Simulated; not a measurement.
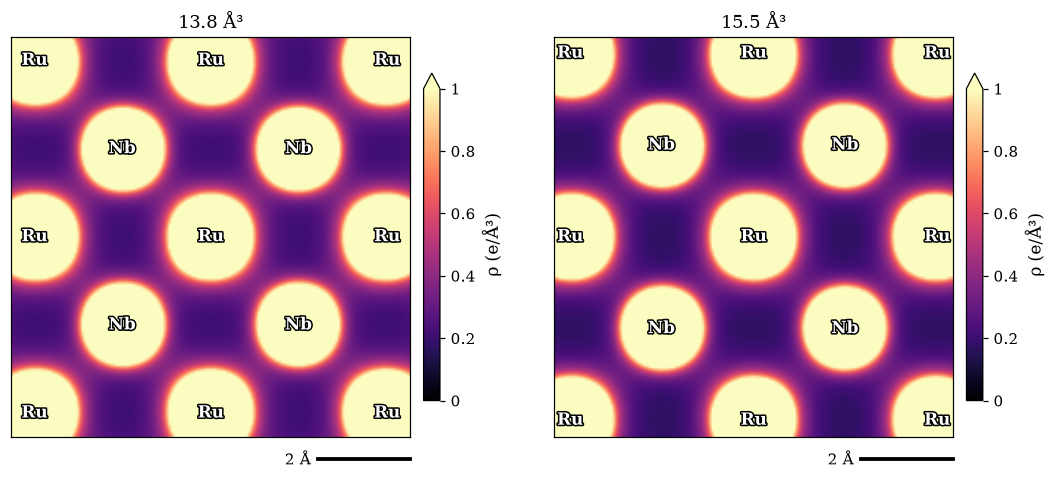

NbRu3. The valence charge density (pseudo) of cells scaled evenly to different volumes (given per atom above each panel), on the (010) plane of each (indices in the axes of the cell below), at one length scale and on one colour scale.

A structure from a database of computed crystals, not necessarily the ambient phase.

These are results of an electronic-structure code, Kohn-Sham DFT of a periodic cell, PBEsol, built-in PAW, not measurements.

Core electrons are frozen (PAW), and the valence fields are smoothed inside the atomic spheres.

The largest cell:

```cif
data_structure
_symmetry_space_group_name_H-M 'P 1'
_symmetry_Int_Tables_number 1
_cell_length_a 3.9613
_cell_length_b 3.9613
_cell_length_c 3.9613
_cell_angle_alpha 90.000
_cell_angle_beta 90.000
_cell_angle_gamma 90.000
_cell_volume 62.16
loop_
_atom_site_label
_atom_site_type_symbol
_atom_site_fract_x
_atom_site_fract_y
_atom_site_fract_z
_atom_site_occupancy
Ru1 Ru 0.50000 0.00000 0.50000 1
Ru2 Ru 0.50000 0.50000 0.00000 1
Ru3 Ru 0.00000 0.50000 0.50000 1
Nb1 Nb 0.00000 0.00000 0.00000 1
```

| volume (Å³/atom) | Nb–Ru contact in the plane (Å) | ρ at its midpoint (e/Å³) | pressure (GPa) | 
| --- | --- | --- | --- |
| 13.78 | 2.691 | 0.389 | 11.3 | 
| 14.95 | 2.765 | ? | ? | 
| 15.54 | 2.801 | 0.326 | −20.6 | 

Question: Estimate the missing row, and compare with the calculation.

Answer: Over the known rows ln ρ falls by 1.61 per Å of Nb–Ru distance (the line through the two), which gives 0.345 e/Å³ at 2.765 Å; the calculation gives 0.345 e/Å³. For the pressure, a straight line in volume between the neighbouring rows gives −9.9 GPa; the calculation gives −12.3, lower because pressure rises ever faster on compression.

Time and hardware: 3 timed runs behind this (PBEsol single point; inputs of 4 atoms) took 1.9 to 2.1 s of wall time each, on one thread of Intel Xeon at 2.3 GHz. Launch command: `dft run input.yaml --threads 1 --pin off --max-ram 3584MiB --backend cpu --events-out ev --progress --plain --runs-dir out`. The hosts were shared, and the program was a development build.
